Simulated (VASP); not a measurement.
## Geometry relaxation, with input and output: FeSb$_{2}$ (part 2 of 3)

The same run, continued: FeSb$_{2}$ (Pnnm, 6 atoms in the cell); Kohn-Sham DFT of a periodic cell, PBEsol, VASP PAW PBE potentials, recommended, spin-polarised (VASP 6.6.1); cutoff 520 eV, 6×5×10 k-mesh, fermi-dirac of 0.05 eV, collinear spins. The structure derives from an entry of the Crystallography Open Database.

Geometry of the input (Å; fractional positions):
```
5.8616  0.0000  0.0000
0.0000  6.5662  0.0000
0.0000  0.0000  3.2152
Fe 0.0000  0.0000  0.0000
Fe 0.5000  0.5000  0.5000
Sb 0.1928  0.6464  0.0000
Sb 0.8072  0.3536  0.0000
Sb 0.6928  0.8536  0.5000
Sb 0.3072  0.1464  0.5000
```

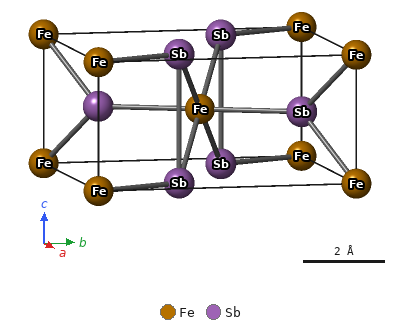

*The starting structure (ball-and-stick view of the cell of the calculation, seen slightly off an axis).*

**Parts of OUTCAR, continued**
```
   k-points           NKPTS =     72   k-points in BZ     NKDIM =     72   number of bands    NBANDS=     25
   number of dos      NEDOS =    301   number of ions     NIONS =      6
   total plane-waves  NPLWV =  57600
   dimension x,y,z NGX =    48 NGY =   50 NGZ =   24
   dimension x,y,z NGXF=    96 NGYF=  100 NGZF=   48
   ions per type =               2   4
   NGX,Y,Z   is equivalent  to a cutoff of  13.61, 12.66, 12.41 a.u.
   NGXF,Y,Z  is equivalent  to a cutoff of  27.23, 25.32, 24.82 a.u.
 SYSTEM =  unknown system
   PREC   = accura    normal or accurate (medium, high low for compatibility)
   ISTART =      0    job   : 0-new  1-cont  2-samecut
   ICHARG =      2    charge: 1-file 2-atom 10-const
   ISPIN  =      2    spin polarized calculation?
   LNONCOLLINEAR =      F non collinear calculations
   LSORBIT =      F    spin-orbit coupling
   LASPH  =      T    aspherical Exc in radial PAW
   ENCUT  =  520.0 eV  38.22 Ry    6.18 a.u.  10.90 12.21  5.98*2*pi/ulx,y,z
   NELM   =    120;   NELMIN=  2; NELMDL= -5     # of ELM steps
   EDIFF  = 0.1E-06   stopping-criterion for ELM
   LREAL  =      F    real-space projection
   EDIFFG = -.1E-01   stopping-criterion for IOM
   NSW    =     80    number of steps for IOM
   IBRION =      2    ionic relax: 0-MD 1-quasi-New 2-CG
   NFREE  =      1    steps in history (QN), initial steepest desc. (CG)
   ISIF   =      2    stress and relaxation
   ISYM   =      2    0-nonsym 1-usesym 2-fastsym
   POTIM  = 0.5000    time-step for ionic-motion
   TEBEG  =    0.0;   TEEND  =   0.0 temperature during run
   PSTRESS=    0.0 pullay stress
   NELECT =      36.0000    total number of electrons
   NUPDOWN=      -1.0000    fix difference up-down
   EMIN   =  10.00;   EMAX   =-10.00  energy-range for DOS
   EFERMI =   0.00;   METHOD = LEGACY
   ISMEAR =    -1;   SIGMA  =   0.05  broadening in eV -4-tet -1-fermi 0-gaus
   EFERMI_NEDOS =   21; number of points for ismear=-14 and -15
   IALGO  =     38    algorithm
   IMIX   =      4    mixing-type and parameters
     AMIX     =   0.40;   BMIX     =  1.00
     AMIX_MAG =   1.60;   BMIX_MAG =  1.00
  volume/ion in A,a.u.               =      20.62       139.18
  Fermi-wavevector in a.u.,A,eV,Ry     =   1.084757  2.049894 16.009954  1.176698
  Thomas-Fermi vector in A             =   2.220855
   LORBIT       =     11    0 simple, 1 ext, 2 COOP (PROOUT), +10 PAW based schemes
   GGA     = PS    functional components
   LHFCALC =     F    Hartree Fock is set to
   AEXX    =    0.0000 exact exchange contribution
   IVDW    =     0    specifies the selected vdW correction
   LEPSILON=     F    determine dielectric tensor
   LRPA    =     F    only Hartree local field effects (RPA)
 conjugate gradient relaxation of ions
 spin polarized calculation
  energy-cutoff  :      520.00
  volume of cell :      123.75
 maximum number of plane-waves:      3368
 NGX is ok and might be reduce to    48
   NGX = 21   NGY = 25   NGZ = 11

--------------------------------------- Ionic step        1  -------------------------------------------

 number of electron      36.0000008 magnetization       1.5489206

 Free energy of the ion-electron system (eV)
  ---------------------------------------------------
  ext. energy  EPLUGINS =         0.00000000
  ---------------------------------------------------
  free energy    TOTEN  =       -36.54091901 eV

  energy without entropy =      -36.48183176  energy(sigma->0) =      -36.51137539

------------------------ aborting loop because EDIFF is reached ----------------------------------------

  FORCE on cell =-STRESS in cart. coord.  units (eV):
  Direction    XX          YY          ZZ          XY          YZ          ZX
  --------------------------------------------------------------------------------------
  -------------------------------------------------------------------------------------
  Total       -5.0048069     -4.5901067     -2.6171249      0.0000000      0.0000000      0.0000000
  in kB      -64.7990531    -59.4297787    -33.8848666      0.0000000      0.0000000      0.0000000
  external PRESSURE =     -52.7045661 kB  Pullay stress =       0.0000000 kB

 VOLUME and BASIS-vectors are now :
 -----------------------------------------------------------------------------
  energy-cutoff  :      520.00
  volume of cell :      123.75
      direct lattice vectors                 reciprocal lattice vectors
     5.861564038  0.000000000  0.000000000     0.170602930  0.000000000  0.000000000
     0.000000000  6.566199935  0.000000000     0.000000000  0.152295088  0.000000000
     0.000000000  0.000000000  3.215152934     0.000000000  0.000000000  0.311027195

 POSITION                                       TOTAL-FORCE (eV/Angst)
 -----------------------------------------------------------------------------------
      0.00000      0.00000      0.00000         0.000000      0.000000      0.000000
      2.93078      3.28310      1.60758         0.000000      0.000000      0.000000
      1.12996      4.24469      0.00000         0.191416     -0.115953     -0.000000
      4.73161      2.32151      0.00000        -0.191416      0.115953      0.000000
      4.06074      5.60461      1.60758         0.191416      0.115953     -0.000000
      1.80083      0.96159      1.60758        -0.191416     -0.115953      0.000000
 -----------------------------------------------------------------------------------
    total drift:                                0.000000     -0.000000     -0.000000

  FREE ENERGIE OF THE ION-ELECTRON SYSTEM (eV)
  ---------------------------------------------------
  free  energy   TOTEN  =       -36.5409190134 eV

  energy  without entropy=      -36.4818317579  energy(sigma->0) =      -36.51137539

--------------------------------------- Ionic step        2  -------------------------------------------

 number of electron      36.0000008 magnetization       1.5882558

------------------------ aborting loop because EDIFF is reached ----------------------------------------

  FORCE on cell =-STRESS in cart. coord.  units (eV):
  Direction    XX          YY          ZZ          XY          YZ          ZX
  --------------------------------------------------------------------------------------
  -------------------------------------------------------------------------------------
  Total       -4.8576416     -4.6964638     -2.3591253      0.0000000      0.0000000      0.0000000
  in kB      -62.8936497    -60.8068230    -30.5444515      0.0000000      0.0000000      0.0000000
  external PRESSURE =     -51.4149747 kB  Pullay stress =       0.0000000 kB

 VOLUME and BASIS-vectors are now :
 -----------------------------------------------------------------------------
  energy-cutoff  :      520.00
  volume of cell :      123.75
      direct lattice vectors                 reciprocal lattice vectors
     5.861564038  0.000000000  0.000000000     0.170602930  0.000000000  0.000000000
     0.000000000  6.566199935  0.000000000     0.000000000  0.152295088  0.000000000
     0.000000000  0.000000000  3.215152934     0.000000000  0.000000000  0.311027195

 POSITION                                       TOTAL-FORCE (eV/Angst)
 -----------------------------------------------------------------------------------
      0.00000      0.00000      0.00000         0.000000      0.000000      0.000000
      2.93078      3.28310      1.60758         0.000000      0.000000      0.000000
      1.13919      4.23910      3.21515         0.105493     -0.065113      0.000000
      4.72237      2.32710      0.00000        -0.105493      0.065113      0.000000
      4.06997      5.61020      1.60758         0.105493      0.065113      0.000000
      1.79159      0.95600      1.60758        -0.105493     -0.065113      0.000000
 -----------------------------------------------------------------------------------
    total drift:                               -0.000000     -0.000000     -0.000000

  FREE ENERGIE OF THE ION-ELECTRON SYSTEM (eV)
  ---------------------------------------------------
  free  energy   TOTEN  =       -36.5484369981 eV

  energy  without entropy=      -36.4901776847  energy(sigma->0) =      -36.51930734

--------------------------------------- Ionic step        3  -------------------------------------------

 number of electron      36.0000007 magnetization       1.6194315

 Free energy of the ion-electron system (eV)
  ---------------------------------------------------
  ext. energy  EPLUGINS =         0.00000000
  ---------------------------------------------------
  free energy    TOTEN  =       -36.55170210 eV

  energy without entropy =      -36.49431626  energy(sigma->0) =      -36.52300918

 E-fermi :   8.0226     XC(G=0): -11.0332     alpha+bet :-14.0771

 val. band max:        8.0209099303   @ k =   0.0000   0.4000   0.3000
 cond. band min:       8.0228326903   @ k =   0.3333   0.0000   0.2000
 fundamental gap:      0.0019227600
 Fermi energy:         8.0225826408

 spin component 1

 k-point     1 :       0.0000    0.0000    0.0000
  band No.  band energies     occupation
      1      -4.3913      1.00000
      2      -1.6941      1.00000
      3      -1.4877      1.00000
      4      -1.1013      1.00000
      5       2.1666      1.00000
      6       3.2506      1.00000
      7       4.4100      1.00000
      8       4.9396      1.00000
      9       5.2269      1.00000
     10       5.7710      1.00000
     11       6.1788      1.00000
     12       6.5745      1.00000
     13       6.5985      1.00000
     14       6.6021      1.00000
     15       7.0197      1.00000
     16       7.1914      1.00000
     17       7.1950      1.00000
     18       7.1988      1.00000
     19       8.5765      0.00002
     20      10.0634      0.00000
     21      11.6977      0.00000
     22      11.7691      0.00000
     23      12.1540      0.00000
     24      12.8305      0.00000
     25      13.6740      0.00000

 k-point     2 :       0.1667    0.0000    0.0000
  band No.  band energies     occupation
      1      -4.2731      1.00000
      2      -1.9195      1.00000
      3      -1.4441      1.00000
      4      -1.2653      1.00000
      5       2.7181      1.00000
      6       3.0149      1.00000
      7       3.6300      1.00000
      8       5.3909      1.00000
      9       5.5379      1.00000
     10       5.9541      1.00000
     11       6.2149      1.00000
     12       6.5718      1.00000
     13       6.5948      1.00000
     14       6.6568      1.00000
     15       7.1664      1.00000
     16       7.1795      1.00000
     17       7.1896      1.00000
     18       7.2735      1.00000
     19       8.7812      0.00000
     20      10.2580      0.00000
     21      11.3026      0.00000
     22      11.6557      0.00000
     23      11.7902      0.00000
     24      12.9091      0.00000
     25      13.5512      0.00000

 k-point     3 :       0.3333    0.0000    0.0000
  band No.  band energies     occupation
      1      -3.9226      1.00000
      2      -2.6257      1.00000
      3      -1.3438      1.00000
      4      -1.2801      1.00000
      5       2.4808      1.00000
      6       2.8245      1.00000
      7       4.1735      1.00000
      8       5.6161      1.00000
      9       5.8092      1.00000
     10       6.0261      1.00000
     11       6.3886      1.00000
     12       6.5667      1.00000
     13       6.5789      1.00000
     14       6.7072      1.00000
     15       7.1343      1.00000
     16       7.1558      1.00000
     17       7.1687      1.00000
     18       7.7094      0.99810
     19       9.4959      0.00000
     20      10.2632      0.00000
     21      10.8008      0.00000
     22      11.4574      0.00000
     23      11.7180      0.00000
     24      12.5745      0.00000
     25      13.1302      0.00000

 k-point     4 :       0.5000    0.0000    0.0000
  band No.  band energies     occupation
      1      -3.3568      1.00000
      2      -3.3568      1.00000
      3      -1.2697      1.00000
      4      -1.2697      1.00000
      5       2.4125      1.00000
      6       2.4125      1.00000
      7       5.5032      1.00000
      8       5.5032      1.00000
      9       5.7714      1.00000
     10       5.7714      1.00000
     11       6.5673      1.00000
     12       6.5673      1.00000
     13       6.6078      1.00000
     14       6.6078      1.00000
     15       7.1522      1.00000
     16       7.1522      1.00000
     17       7.2669      1.00000
     18       7.2669      1.00000
     19      10.4048      0.00000
     20      10.4048      0.00000
     21      11.1765      0.00000
     22      11.1765      0.00000
     23      11.6067      0.00000
     24      11.6067      0.00000
     25      13.3774      0.00000

 k-point     5 :       0.0000    0.2000    0.0000
  band No.  band energies     occupation
      1      -4.2584      1.00000
      2      -2.4385      1.00000
      3      -1.0376      1.00000
      4      -0.9664      1.00000
      5       2.2892      1.00000
      6       3.4031      1.00000
      7       4.1262      1.00000
      8       4.7869      1.00000
      9       5.1847      1.00000
     10       6.2169      1.00000
     11       6.2553      1.00000
     12       6.5836      1.00000
     13       6.6059      1.00000
     14       6.6091      1.00000
     15       7.1747      1.00000
     16       7.1787      1.00000
     17       7.1962      1.00000
     18       7.2643      1.00000
     19       8.7094      0.00000
     20      10.0793      0.00000
     21      10.2568      0.00000
     22      11.6253      0.00000
     23      11.8844      0.00000
     24      12.3504      0.00000
     25      13.9370      0.00000

 [... the levels of 18 k-points are left out ...]
```

Time and hardware: the PBEsol relaxation behind this (6 atoms in its input) needed 19 min of wall time on one MPI rank of Intel Xeon Platinum 8175M (Skylake/Cascade Lake). Command: `mpirun -np 1 vasp_std > vasp.out`. The host was shared with other jobs.
